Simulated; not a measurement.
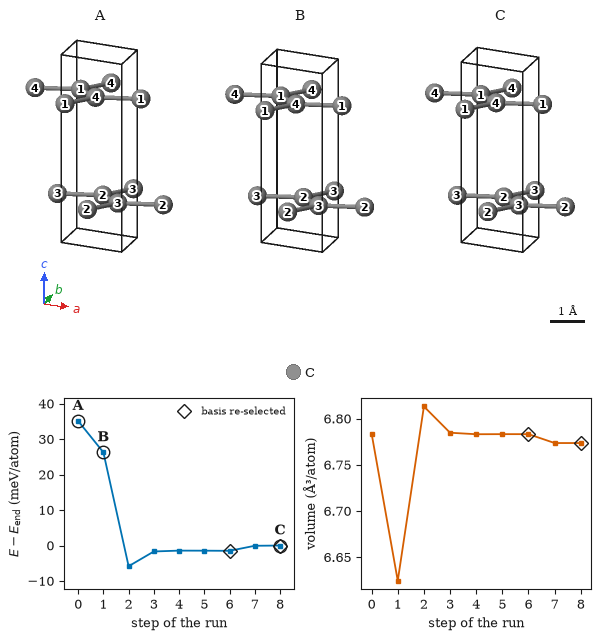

Frames of a relaxation of crystalline C (set up in Fmmm), marked on the history of the run. The picture is a ball-and-stick view of the cell of the calculation, seen slightly off an axis.

Case: relaxed at 25 GPa.

These are results of an electronic-structure code, DFT LDA, scalar-relativistic, plane waves, PAW, not measurements.

The input:
```yaml
crystal:
  lattice:
    - [1.1818817021, -2.0420547231, 0.0]
    - [1.1818817021, 2.0420547231, 0.0]
    - [0.0, 0.0, 5.6216463484]
  atoms:
    - { symbol: C, position: [0.0832509313, 0.9167490687, 0.75] }
    - { symbol: C, position: [0.5832509313, 0.4167490687, 0.25] }
    - { symbol: C, position: [0.9167490687, 0.0832509313, 0.25] }
    - { symbol: C, position: [0.4167490687, 0.5832509313, 0.75] }
basis:
  ecutwfc: 420
kpoints:
  mp_grid: { grid: [20, 20, 8] }
hamiltonian:
  xc: lda
scf:
  occupations: { method: gaussian, width: 0.1 }
output:
  forces: true
  stress: true
  eigenvalues: true
relax:
  adjacent_minimum: "off"
  f_tol: 0.008
  max_steps: 50
  cell: { stress_tol: 0.08, p_target: 25.0 }
```

Launched with:
```bash
dft run input.yaml --threads 1 --pin off --max-ram 2560MiB --backend cpu --events-out ev --progress --plain --runs-dir out
```

Question: Describe the path.

Answer: The atoms keep their places relative to the cell (all moves are under 0.005 Å). Cell: a = b 2.359 → 2.405 Å (+1.9 %), c 5.622 → 5.399 Å (−4.0 %). Volume −0.2 %. Among the contacts that change: C1–C4 1.364 → 1.391 Å. The space group stays Fmmm (No. 69). Over 6 accepted moves (8 points after the start) the energy falls by 35.1 meV per atom. With the target pressure of 25 GPa, the enthalpy E + pV changes by −36.7 meV per atom. The largest force component goes from 0.0042 to 0.00016 eV/Å. The pressure goes from 46.45 to 24.99 GPa. The SCF was repeated twice at an unchanged geometry on a basis and grid sized afresh for the cell, which shifted the energy by 0.1 meV per atom at most. Energy changes below include the shifts from bases selected anew. From step 0 to 1: volume −2.3 %, energy −8.8 meV per atom. From step 1 to 8: volume +2.3 %, energy −26.3 meV per atom.

Limits of the set-up: without a dispersion correction the spacing of layers or molecules that only dispersion holds together is unreliable.

Timing: the run behind this (4 atoms in its input) took 83 s (wall time) on one thread of virtual AMD Turin (Zen 5), with a peak memory of 0.51 GiB. The host was shared with other jobs. The program was a development build.
